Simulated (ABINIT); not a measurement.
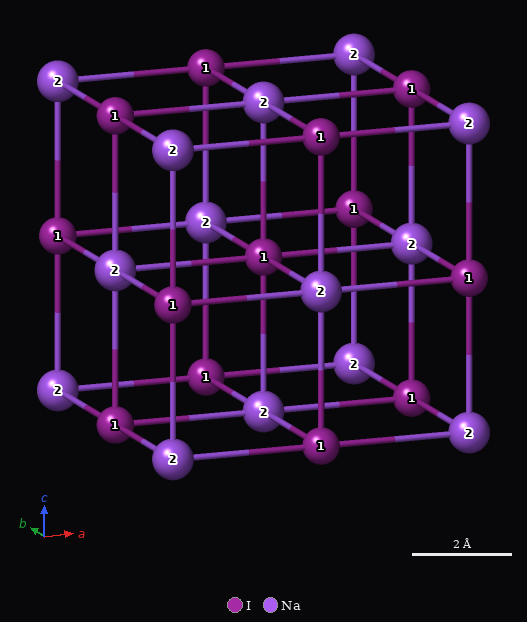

Fig. 1: The structure as given in the input (ball-and-stick view of the cell 4 times as large as that of the calculation, set on its symmetry axes, seen slightly off an axis; atoms are numbered from 1 in the order of the input). An atom can appear more than once, as a periodic image. Near neighbours in the periodic cell (some may lie outside the picture): I has 6 Na at 3.24 Å; Na has 6 I at 3.24 Å.

**Dielectric calculation of NaI (part 1 of 2)**

System: NaI (Fm-3m, 2 atoms in the cell).
Method: Kohn-Sham DFT of a periodic cell, PBE, PseudoDojo NC SR PBE v0.4.1 standard, no spin polarisation (ABINIT 10.8.3).

The structure derives from an entry of the Crystallography Open Database.

Input file
```
ndtset 3

pp_dirpath "./"
pseudos "I.upf, Na.upf"

acell 8.6492023446 8.6492023446 8.6492023446
rprim
     0.0000000000     0.7071067812     0.7071067812
     0.7071067812     0.0000000000     0.7071067812
     0.7071067812     0.7071067812     0.0000000000
ntypat 2
znucl 53 11
natom 2
typat 1 2
xred
            1/2            1/2            1/2
            0.0            0.0            0.0

ecut 1088.455450 eV

ngkpt 4 4 4
nshiftk 4
shiftk
     0.5000000000     0.5000000000     0.5000000000
     0.5000000000     0.0000000000     0.0000000000
     0.0000000000     0.5000000000     0.0000000000
     0.0000000000     0.0000000000     0.5000000000

ixc 11

nband 8
occopt 1

nstep 80
diemac 6.0

prteig 0
prtebands 0
prtwf 0
prtden 0
prtpot 0

kptopt1 1
tolvrs1 1.0e-15
prtwf1 1

iscf2 -3
rfelfd2 2
rfdir2 1 1 1
getwfk2 1
kptopt2 2
nqpt2 1
qpt2 0.0 0.0 0.0
tolwfr2 1.0e-18
prtwf2 1

rfelfd3 3
rfdir3 1 1 1
getwfk3 1
getddk3 2
kptopt3 2
nqpt3 1
qpt3 0.0 0.0 0.0
tolvrs3 1.0e-8
```

File mrgddb.in
```
merged_DDB
NaI
2
runo_DS1_DDB
runo_DS3_DDB
```

File anaddb.abi
```
ddb_filepath "merged_DDB"
output_file "anaddb.abo"
outdata_prefix "ana"
asr 1
chneut 1
dipdip 1
dieflag 2
enunit 0
```

Hardware: 4 threads of Arm Neoverse V2, 24 GiB of memory available, shared host.

Command:
```bash
mpirun --bind-to none -np 4 abinit run.abi > log 2>&1
mrgddb < mrgddb.in > mrgddb.log 2>&1
anaddb anaddb.abi > anaddb.log 2>&1
```

The program's output
```
.Version 10.8.3 of ABINIT
 DATASET    1 : space group Fm -3 m (#225); Bravais cF (face-center cubic)
================================================================================
 Values of the parameters that define the memory need for DATASET  1.
     intxc =       0    ionmov =       0      iscf =       7    lmnmax =       6
     lnmax =       6     mgfft =      50  mpssoang =       3    mqgrid =    3001
     natom =       2  nloc_mem =       1    nspden =       1   nspinor =       1
    nsppol =       1      nsym =      48    n1xccc =    2501    ntypat =       2
    occopt =       1   xclevel =       2
       mpw =        5567          nfft =      125000          nkpt =          10
================================================================================
================================================================================

 DATASET    2 : space group Fm -3 m (#225); Bravais cF (face-center cubic)
================================================================================
 Values of the parameters that define the memory need for DATASET  2 (RF).
     intxc =       0      iscf =      -3    lmnmax =       6     lnmax =       6
     mgfft =      50  mpssoang =       3    mqgrid =    3001     natom =       2
  nloc_mem =       1    nspden =       1   nspinor =       1    nsppol =       1
      nsym =      48    n1xccc =    2501    ntypat =       2    occopt =       1
   xclevel =       2
      nfft =      125000          nkpt =         128
================================================================================
================================================================================

 DATASET    3 : space group Fm -3 m (#225); Bravais cF (face-center cubic)
================================================================================
 Values of the parameters that define the memory need for DATASET  3 (RF).
     intxc =       0      iscf =       7    lmnmax =       6     lnmax =       6
     mgfft =      50  mpssoang =       3    mqgrid =    3001     natom =       2
  nloc_mem =       1    nspden =       1   nspinor =       1    nsppol =       1
      nsym =      48    n1xccc =    2501    ntypat =       2    occopt =       1
   xclevel =       2
      nfft =      125000          nkpt =         128
================================================================================
================================================================================

--------------------------------------------------------------------------------
------------- Echo of variables that govern the present computation ------------
--------------------------------------------------------------------------------
 -outvars: echo values of preprocessed input variables --------
            acell      8.6492023446E+00  8.6492023446E+00  8.6492023446E+00 Bohr
              amu      1.26904470E+02  2.29897680E+01
           diemac      6.00000000E+00
             ecut      4.00000000E+01 Hartree
           getddk1          0
           getddk2          0
           getddk3          2
           getwfk1          0
           getwfk2          1
           getwfk3          1
             iscf1          7
             iscf2         -3
             iscf3          7
              ixc          11
           jdtset        1    2    3
                       outvar_i_n : Printing only first  50 k-points.
           kptopt1          1
           kptopt2          2
           kptopt3          2
         kptrlatt        4   -4    4     -4    4    4     -4   -4    4
          kptrlen      4.89272770E+01
            natom           2
            nband1          8
            nband2          8
            nband3          8
           ndtset           3
            ngfft          50      50      50
             nkpt1         10
             nkpt2        128
             nkpt3        128
             nqpt1          0
             nqpt2          1
             nqpt3          1
            nstep          80
             nsym          48
           ntypat           2
        optdriver1          0
        optdriver2          1
        optdriver3          1
           prtden           0
        prtebands           0
           prteig           0
            prtwf1          1
            prtwf2          1
            prtwf3          0
           rfelfd1          0
           rfelfd2          2
           rfelfd3          3
            rprim      0.0000000000E+00  7.0710678120E-01  7.0710678120E-01
                       7.0710678120E-01  0.0000000000E+00  7.0710678120E-01
                       7.0710678120E-01  7.0710678120E-01  0.0000000000E+00
           shiftk      5.00000000E-01  5.00000000E-01  5.00000000E-01
          spgroup         225
           tolvrs1     1.00000000E-15
           tolvrs2     0.00000000E+00
           tolvrs3     1.00000000E-08
           tolwfr1     0.00000000E+00
           tolwfr2     1.00000000E-18
           tolwfr3     0.00000000E+00
            typat      1  2
                       outvars : Printing only first  50 k-points.
           xangst      3.2363999979E+00  3.2363999979E+00  3.2363999979E+00
                       0.0000000000E+00  0.0000000000E+00  0.0000000000E+00
            xcart      6.1159096298E+00  6.1159096298E+00  6.1159096298E+00
                       0.0000000000E+00  0.0000000000E+00  0.0000000000E+00
             xred      5.0000000000E-01  5.0000000000E-01  5.0000000000E-01
                       0.0000000000E+00  0.0000000000E+00  0.0000000000E+00
            znucl       53.00000   11.00000

================================================================================

 chkinp: Checking input parameters for consistency, jdtset=   1.

 chkinp: Checking input parameters for consistency, jdtset=   2.

 chkinp: Checking input parameters for consistency, jdtset=   3.

================================================================================
== DATASET  1 ==================================================================

--- !DatasetInfo
iteration_state: {dtset: 1, }
dimensions: {natom: 2, nkpt: 10, mband: 8, nsppol: 1, nspinor: 1, nspden: 1, mpw: 5567, }
cutoff_energies: {ecut:  40.0, pawecutdg:  -1.0, }
electrons: {nelect:   1.60000000E+01, charge:   0.00000000E+00, occopt:   1.00000000E+00, tsmear:   1.00000000E-02, }
meta: {optdriver: 0, ionmov: 0, optcell: 0, iscf: 7, paral_kgb: 0, }
...

 Exchange-correlation functional for the present dataset will be:
  GGA: Perdew-Burke-Ernzerhof functional - ixc=11
  J.P.Perdew, K.Burke, M.Ernzerhof, PRL 77, 3865 (1996)

 Real(R)+Recip(G) space primitive vectors, cartesian coordinates (Bohr,Bohr^-1):
 R(1)=  0.0000000  6.1159096  6.1159096  G(1)= -0.0817540  0.0817540  0.0817540
 R(2)=  6.1159096  0.0000000  6.1159096  G(2)=  0.0817540 -0.0817540  0.0817540
 R(3)=  6.1159096  6.1159096  0.0000000  G(3)=  0.0817540  0.0817540 -0.0817540
 Unit cell volume ucvol=  4.5752326E+02 bohr^3
 Angles (23,13,12)=  6.00000000E+01  6.00000000E+01  6.00000000E+01 degrees

 getcut: wavevector=  0.0000  0.0000  0.0000  ngfft=  50  50  50
         ecut(hartree)=     40.000   => boxcut(ratio)=   2.03129

--- Pseudopotential description ------------------------------------------------
- pspini: atom type   1  psp file is ./I.upf
  53.00000   7.00000  171031                  znucl, zion, pspdat
12 -101130 2 -1 1196                          pspcod,pspxc,lmax,lloc,mmax
     nproj     2     2     2

- pspini: atom type   2  psp file is ./Na.upf
  11.00000   9.00000  171031                  znucl, zion, pspdat
12 -101130 1 -1 1992                          pspcod,pspxc,lmax,lloc,mmax
     nproj     2     2     0

   4.56502582E+02                                ecore*ucvol(ha*bohr**3)
--------------------------------------------------------------------------------

================================================================================

--- !BeginCycle
iteration_state: {dtset: 1, }
solver: {iscf: 7, nstep: 80, nline: 4, wfoptalg: 0, }
tolerances: {tolvrs: 1.00E-15, }
...

     iter   Etot(hartree)      deltaE(h)  residm     vres2
 ETOT  1  -58.340820244427    -5.834E+01 6.401E-01 4.691E+01
 ETOT  2  -58.744078738052    -4.033E-01 2.974E-04 1.234E+01
 ETOT  3  -58.745425188949    -1.346E-03 7.071E-06 2.111E+00
 ETOT  4  -58.745406974865     1.821E-05 1.921E-07 1.819E-01
 ETOT  5  -58.745445746406    -3.877E-05 1.893E-07 1.385E-02
 ETOT  6  -58.745446005219    -2.588E-07 9.113E-10 7.141E-04
 ETOT  7  -58.745446041329    -3.611E-08 1.442E-10 1.828E-05
 ETOT  8  -58.745446041736    -4.068E-10 1.908E-12 1.516E-07
 ETOT  9  -58.745446041739    -3.226E-12 2.403E-14 4.424E-09
 ETOT 10  -58.745446041740    -8.242E-13 3.827E-16 7.670E-11
 ETOT 11  -58.745446041733     6.480E-12 3.388E-17 5.928E-13
 ETOT 12  -58.745446041737    -3.823E-12 2.973E-19 1.902E-15
 ETOT 13  -58.745446041737     5.684E-13 2.736E-22 5.539E-17

 At SCF step   13       vres2   =  5.54E-17 < tolvrs=  1.00E-15 =>converged.

 Cartesian components of stress tensor (hartree/bohr^3)
  sigma(1 1)= -1.27194732E-05  sigma(3 2)=  0.00000000E+00
  sigma(2 2)= -1.27194732E-05  sigma(3 1)=  0.00000000E+00
  sigma(3 3)= -1.27194732E-05  sigma(2 1)=  0.00000000E+00

--- !ResultsGS
iteration_state: {dtset: 1, }
comment   : Summary of ground state results
lattice_vectors:
- [  0.0000000,   6.1159096,   6.1159096, ]
- [  6.1159096,   0.0000000,   6.1159096, ]
- [  6.1159096,   6.1159096,   0.0000000, ]
lattice_lengths: [   8.64920,    8.64920,    8.64920, ]
lattice_angles: [ 60.000,  60.000,  60.000, ] # degrees, (23, 13, 12)
lattice_volume:   4.5752326E+02
convergence: {deltae:  5.684E-13, res2:  5.539E-17, residm:  2.736E-22, diffor: null, }
etotal    :  -5.87454460E+01
entropy   :   0.00000000E+00
fermie    :   2.29923033E-03
cartesian_stress_tensor: # hartree/bohr^3
- [ -1.27194732E-05,   0.00000000E+00,   0.00000000E+00, ]
- [  0.00000000E+00,  -1.27194732E-05,   0.00000000E+00, ]
- [  0.00000000E+00,   0.00000000E+00,  -1.27194732E-05, ]
pressure_GPa:   3.7422E-01
xred      :
- [  5.0000E-01,   5.0000E-01,   5.0000E-01,  I]
- [  0.0000E+00,   0.0000E+00,   0.0000E+00, Na]
cartesian_forces: # hartree/bohr
- [ -0.00000000E+00,  -0.00000000E+00,  -0.00000000E+00, ]
- [ -0.00000000E+00,  -0.00000000E+00,  -0.00000000E+00, ]
force_length_stats: {min:   0.00000000E+00, max:   0.00000000E+00, mean:   0.00000000E+00, }
...

 Integrated electronic density in atomic spheres:
 ------------------------------------------------
 Atom  Sphere_radius  Integrated_density
    1        2.00000          2.89466206
    2        2.00000          7.92594553
================================================================================

 ----iterations are completed or convergence reached----

 Mean square residual over all n,k,spin=   11.569E-23; max=  27.356E-23
 reduced coordinates (array xred) for    2 atoms
       0.500000000000      0.500000000000      0.500000000000
       0.000000000000      0.000000000000      0.000000000000
 rms dE/dt=  0.0000E+00; max dE/dt=  0.0000E+00; dE/dt below (all hartree)
    1       0.000000000000      0.000000000000      0.000000000000
    2       0.000000000000      0.000000000000      0.000000000000

 cartesian coordinates (angstrom) at end:
    1      3.23639999785665     3.23639999785665     3.23639999785665
    2      0.00000000000000     0.00000000000000     0.00000000000000

 cartesian forces (hartree/bohr) at end:
    1     -0.00000000000000    -0.00000000000000    -0.00000000000000
    2     -0.00000000000000    -0.00000000000000    -0.00000000000000
 frms,max,avg= 0.0000000E+00 0.0000000E+00   0.000E+00  0.000E+00  0.000E+00 h/b

 cartesian forces (eV/Angstrom) at end:
    1     -0.00000000000000    -0.00000000000000    -0.00000000000000
    2     -0.00000000000000    -0.00000000000000    -0.00000000000000
 frms,max,avg= 0.0000000E+00 0.0000000E+00   0.000E+00  0.000E+00  0.000E+00 e/A
 length scales=  8.649202344600  8.649202344600  8.649202344600 bohr
              =  4.576960770146  4.576960770146  4.576960770146 angstroms
 Fermi (or HOMO) energy (hartree) =   0.00230   Average Vxc (hartree)=  -0.28324
 Eigenvalues (hartree) for nkpt=  10  k points:
 kpt#   1, nband=  8, wtk=  0.09375, kpt= -0.1250 -0.2500  0.0000 (reduced coord)
  -1.85330   -0.82153   -0.82147   -0.82147   -0.39582   -0.03578   -0.00530   -0.00446
 prteigrs : prtvol=0 or 1, do not print more k-points.

--- !EnergyTerms
iteration_state     : {dtset: 1, }
comment             : Components of total free energy in Hartree
kinetic             :  3.10145895774601E+01
hartree             :  2.14414043204299E+01
xc                  : -1.08882802854145E+01
Ewald energy        : -2.99766697642099E+01
psp_core            :  9.97769130864178E-01
local_psp           : -5.84349407047932E+01
non_local_psp       : -1.28993183160731E+01
total_energy        : -5.87454460417366E+01
total_energy_eV     : -1.59854502243413E+03
band_energy         : -9.60111286980040E+00
...

 Cartesian components of stress tensor (hartree/bohr^3)
  sigma(1 1)= -1.27194732E-05  sigma(3 2)=  0.00000000E+00
  sigma(2 2)= -1.27194732E-05  sigma(3 1)=  0.00000000E+00
  sigma(3 3)= -1.27194732E-05  sigma(2 1)=  0.00000000E+00

-Cartesian components of stress tensor (GPa)         [Pressure=  3.7422E-01 GPa]
- sigma(1 1)= -3.74219822E-01  sigma(3 2)=  0.00000000E+00
- sigma(2 2)= -3.74219822E-01  sigma(3 1)=  0.00000000E+00
- sigma(3 3)= -3.74219822E-01  sigma(2 1)=  0.00000000E+00

================================================================================
== DATASET  2 ==================================================================

--- !DatasetInfo
iteration_state: {dtset: 2, }
dimensions: {natom: 2, nkpt: 128, mband: 8, nsppol: 1, nspinor: 1, nspden: 1, mpw: 5567, }
cutoff_energies: {ecut:  40.0, pawecutdg:  -1.0, }
electrons: {nelect:   1.60000000E+01, charge:   0.00000000E+00, occopt:   1.00000000E+00, tsmear:   1.00000000E-02, }
meta: {optdriver: 1, rfelfd: 2, }
...

 mkfilename : getwfk/=0, take file _WFK from output of DATASET   1.

 Exchange-correlation functional for the present dataset will be:
  GGA: Perdew-Burke-Ernzerhof functional - ixc=11
  J.P.Perdew, K.Burke, M.Ernzerhof, PRL 77, 3865 (1996)
```
